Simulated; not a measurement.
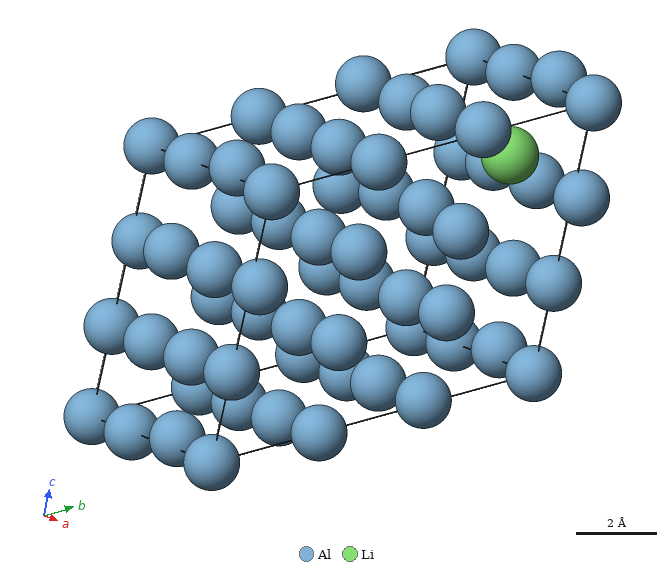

We look at a spheres-only model of the crystal slightly off an axis. One simulation cell is framed, with atoms on its boundary repeated. Cell: a = 8.574 Å, b = 8.574 Å, c = 8.574 Å, α = 60.00°, β = 60.00°, γ = 60.00°.

Describe the crystal.

Chemical formula LiAl$_{27}$. Space group: Fm-3m (No. 225). Lattice: face-centred cubic. In the cell are 1 Li, 27 Al, which makes 1 formula unit. Each Li atom is coordinated by six Al in an octahedral arrangement at about 2.3 Å.

Starting structure: a structure listed in the Materials Project, repeated into a supercell with a point defect put in. The atoms were relaxed in a fixed cell with DFT PBE, scalar-relativistic, plane waves, PAW.

Run time: the PBE relaxation behind this (28 atoms in its input) took 23 s of wall time on 4 threads of Arm Neoverse V1, with a peak memory of 1.2 GiB. The host was shared with other jobs. The program was a development build.
